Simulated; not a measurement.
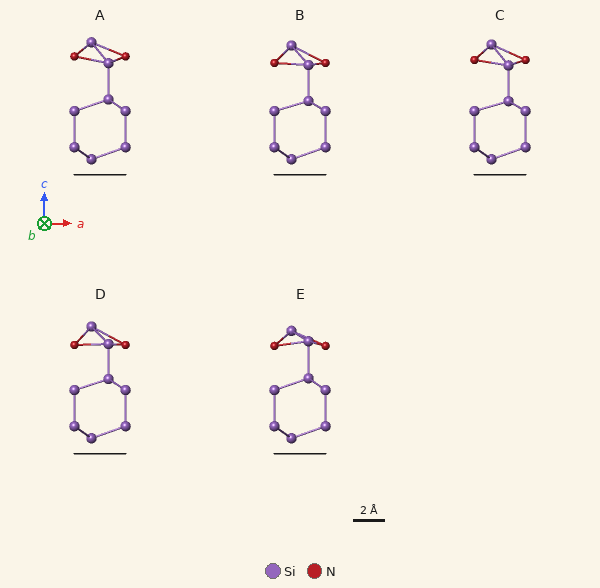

5 geometries from one constrained relaxation of a slab of composition Si₆N (cut from the Fd-3m phase), in shuffled order. The picture is a ball-and-stick view of the cell of the calculation, outlined in the plane, without the vacuum, seen along the b axis.

Case: N put at a hollow Si-Si site. The slab is the (1 1 1) face of Si with N on it. 3 atoms are held fixed.

Level of theory: DFT PBEsol, scalar-relativistic, plane waves, PAW. Settings: plane-wave cutoff 420 eV; k-point mesh 9 × 9 × 1; occupations gaussian; smearing width 0.05 eV; collinear spin; dipole correction; atoms relaxed in a fixed cell; force threshold 0.03 eV/Å; at most 70 steps.

Q: Order the frames from highest to lowest energy.

A: E, D, B, C, A. They are steps 0, 2, 3, 4, 8, at +0.573 eV per cell of the calculation, +0.324 eV per cell of the calculation, +0.173 eV per cell of the calculation, +61.7 meV per cell of the calculation relative to the last. Over 7 accepted moves (8 points after the start) the energy falls by 0.573 eV per cell of the calculation. The largest force component left free by the constraints goes from 1.1 to 0.003 eV/Å. The line search rejected the trial step at point 6 of the run, counted from 0. The atom that moves furthest is the N atom (0.68 Å along the normal (+c)). Largest moves by element: N 0.68 Å, Si 0.62 Å. The cell doesn't change. Among the contacts that change: Si–Si 2.318 → 2.599 Å, Si–Si 2.412 → 2.359 Å, N–Si 2.425 → 2.399 Å, N–Si 2.239 → 2.261 Å. Among the angles between lasting bonds that change: Si–Si–Si 111.9° → 95.3°. The run took 5.3 min on 1 thread of Intel(R) Xeon(R) Processor @ 2.70GHz, on a shared host, peak memory 0.6 GiB.

Limits of the set-up: the periodic images lie only 3.8 Å apart, so the values are limited by the cell's size.
